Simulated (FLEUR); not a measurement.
## A series of single points on Si

System: Si (P6/mmm, 1 atom in the cell).
Method: Kohn-Sham DFT of a periodic cell, LDA, all-electron, no spin polarisation (FLEUR MaX-R8.1 (later development tree)).

The 5 runs differ only in the geometry, by an even scaling of the cell at fixed fractional positions. The structure derives from a Materials Project entry.

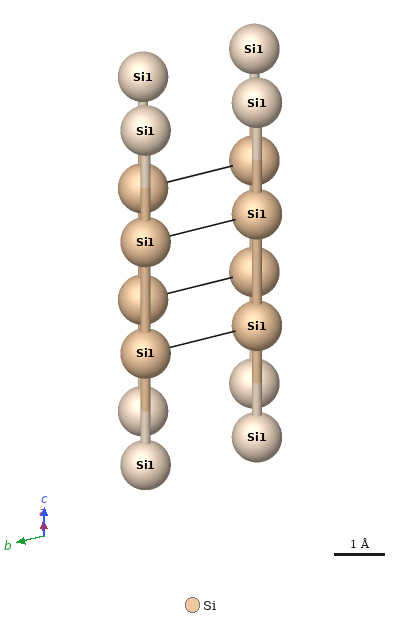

Figure 1. The structure of run 3 (ball-and-stick view of the cell of the calculation, seen at an oblique angle; neighbours outside the cell are drawn fainter; atoms are numbered from 1 in the order of the input).

### Input of run 3
```
<?xml version="1.0" encoding="UTF-8" standalone="no"?>
<fleurInput fleurInputVersion="0.39">
   <comment>
      Si                                                                                                  
   </comment>
   <calculationSetup>
      <cutoffs Kmax="4.64" Gmax="14.4" GmaxXC="14.4" numbands="0"/>
      <scfLoop itmax="60" minDistance="0.00001" maxIterBroyd="15" imix="Anderson" alpha="0.05" precondParam="0.0" spinf="2.0" sdNocoIR="T"/>
      <coreElectrons ctail="T" frcor="F" kcrel="0" coretail_lmax="0"/>
      <xcFunctional name="vwn" relativisticCorrections="F"/>
      <magnetism jspins="1"/>
      <soc l_soc="F" theta="0.0" phi="0.0" spav="F"/>
      <expertModes spex="0" secvar="F"/>
      <geometryOptimization l_f="F" forcealpha="1.0" forcemix="BFGS" epsdisp="0.00001" epsforce="0.00001"/>
      <ldaU l_linMix="F" mixParam="0.05" spinf="1.0"/>
   </calculationSetup>
   <cell>
      <bzIntegration valenceElectrons="12.0" mode="hist" fermiSmearingEnergy="0.00183747">
         <kPointListSelection listName="default-1"/>
         <!-- k-points included here -->
         <xi:include xmlns:xi="http://www.w3.org/2001/XInclude" href="kpts.xml"> </xi:include>
      </bzIntegration>
      <!-- symmetry operations included here -->
      <xi:include xmlns:xi="http://www.w3.org/2001/XInclude" href="sym.xml"> </xi:include>
      <bulkLattice scale="1.0000000000">
         <bravaisMatrix>
            <row-1>    4.9521082179493519     0.0000000000000000     0.0000000000000000</row-1>
            <row-2>   -2.4760541090691621     4.2886515190183623     0.0000000000000000</row-2>
            <row-3>    0.0000000000000000     0.0000000000000000     4.6607343233048963</row-3>
         </bravaisMatrix>
      </bulkLattice>
   </cell>
   <atomSpecies>
      <species name="Silicon (Si)" element="Si" atomicNumber="14">
         <mtSphere radius="2.11" gridPoints="715" logIncrement="0.016"/>
         <atomicCutoffs lmax="9" lnonsphr="9"/>
         <electronConfig flipSpins="F">
            <coreConfig>(1s1/2)</coreConfig>
            <valenceConfig>(2s1/2) (2p1/2) (2p3/2) (3s1/2) (3p1/2) (3p3/2)</valenceConfig>
            <stateOccupation state="(3p1/2)" spinUp="0.333333" spinDown="0.333333"/>
            <stateOccupation state="(3p3/2)" spinUp="0.666667" spinDown="0.666667"/>
         </electronConfig>
         <energyParameters s="3" p="3" d="3" f="4"/>
         <lo type="SCLO" l="0" n="2" eDeriv="0"/>
         <lo type="SCLO" l="1" n="2" eDeriv="0"/>
         <lo type="SCLO" l="2" n="3" eDeriv="2"/>
         <lo type="SCLO" l="3" n="4" eDeriv="2"/>
      </species>
   </atomSpecies>
   <atomGroups>
      <atomGroup species="Silicon (Si)">
         <relPos label="                   1">.0000000000 .0000000000 .0000000000</relPos>
         <force calculate="T" relaxXYZ="TTT"/>
      </atomGroup>
   </atomGroups>
   <output dos="F" band="F" slice="F">
      <checks vchk="F" cdinf="F"/>
      <bandDOS minEnergy="-.5*Htr" maxEnergy="0.5*Htr" sigma="0.015" storeEVData="T"/>
      <vacuumDOS vacdos="F" integ="F" star="F" nstars="0" locx1="0.0" locy1="0.0" locx2="0.0" locy2="0.0" nstm="0" tworkf="0.0"/>
      <unfoldingBand unfoldBand="F" supercellX="1" supercellY="1" supercellZ="1"/>
      <plotting iplot="0" polar="F">
         <plot TwoD="T" vec1="  1.0  0.0  0.0" vec2="  0.0  1.0  0.0" vec3="  0.0  0.0  1.0" zero="  0.0  0.0  0.0" file="plot"/>
      </plotting>
      <chargeDensitySlicing numkpt="0" minEigenval="0.0" maxEigenval="0.0" nnne="0" pallst="F"/>
      <specialOutput eonly="F"/>
      <moessbauerParams electricFieldGradient="T" isomerShift="T" coreHyperfine="T" valenceHyperfine="T"/>
      <magneticCircularDichroism mcd="F" energyLo="-10.0" energyUp="0.0"/>
   </output>
  <!-- We include the file relax.xml here to enable relaxations (see documentation) -->
  <xi:include xmlns:xi="http://www.w3.org/2001/XInclude" href="relax.xml"> <xi:fallback/> </xi:include>
</fleurInput>
```

Command:
```bash
inpgen -f crystal.txt -profile fastHighL; fleur_MPI
```

Run 4 has the same physical settings and fractional positions; its lattice vectors (Å) are:
```
   2.655028    0.000000    0.000000
  -1.327514    2.299321    0.000000
   0.000000    0.000000    2.498810
```

### Results, with one run withheld

| run | volume per atom (Å³) | free energy per atom, from the lowest run given (meV) |
| --- | --- | --- |
| 1 | 13.788 | 14.71 |
| 2 | 14.081 | 4.82 |
| 3 | 14.668 | 0.00 |
| 4 | 15.255 | ? |
| 5 | 15.548 | 22.78 |

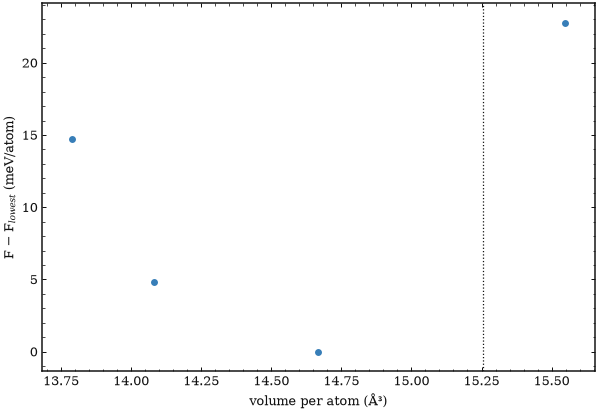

Figure 2. Free energy per atom of the runs given; the dotted line marks run 4.

Estimate the energy of run 4 from the others.

A quadratic polynomial in V^(−2/3) (the Birch–Murnaghan form), fitted to the 4 runs given, misses them by at most 0.06 meV per atom. With x = V^(−2/3) − 0.16820 Å⁻², it reads F = −0.46962 + 226.03 x + 4.2457e+05 x² (meV per atom). At run 4 it gives 11.68 meV per atom, and the run itself gives 11.77. The fit has its minimum at 14.531 Å³ per atom, where V d²F/dV² gives 117 GPa. Cell shape and fractional positions are held, so this is the stiffness under even scaling; the relaxed bulk modulus wasn't computed.

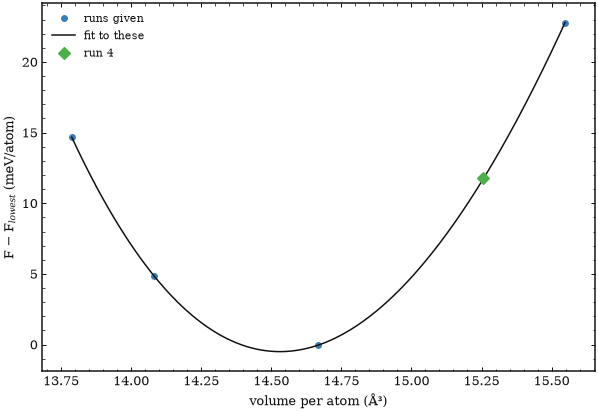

Figure 3. The fit and the withheld run.

### Output (run 4)
```
Welcome to FLEUR        (www.flapw.de)
      MaX-Release 8.1          (www.max-centre.eu)

 ========== k-point set info ==========
 Selected k-point list: default-1
 k-point list type: mesh
 12 x 12 x 11
 Number of k points: 114

 ------------Calculation Setup---------------------------
 Number of MPI-tasks      :            1
 Number of PE/node        :            1
 Number of OMP-threads    :            1
 Most efficient MPI parallelization for:
           1           2           3           6          19          38          57         114
 Additional eigenvalue parallelization possible
 Number of basis functions:          214
 Approximate size of matrices (H+S) per k-point:         0.001 GB
 --------------------------------------------------------

 Iteration:     1   Distance:       4.60743009 me/bohr^3

 Iteration:     2   Distance:       4.35599616 me/bohr^3

 Iteration:     3   Distance:       0.98816430 me/bohr^3

 Iteration:     4   Distance:       0.28142807 me/bohr^3

 Iteration:     5   Distance:       0.06944948 me/bohr^3

 Iteration:     6   Distance:       0.01099969 me/bohr^3

 Iteration:     7   Distance:       0.00756248 me/bohr^3

 Iteration:     8   Distance:       0.00118301 me/bohr^3

 Iteration:     9   Distance:       0.00016144 me/bohr^3

 Iteration:    10   Distance:       0.00004260 me/bohr^3

 Iteration:    11   Distance:       0.00000431 me/bohr^3

 ********************************************************************
 Run finished successfully
 Stop message:
   all done
 ********************************************************************
```

Timing: 5 timed runs behind this (LDA equation of state) took 13 to 17 s of wall time each (median 14 s), on one thread of Arm Neoverse V2. The hosts were shared with other jobs, which can slow a run.
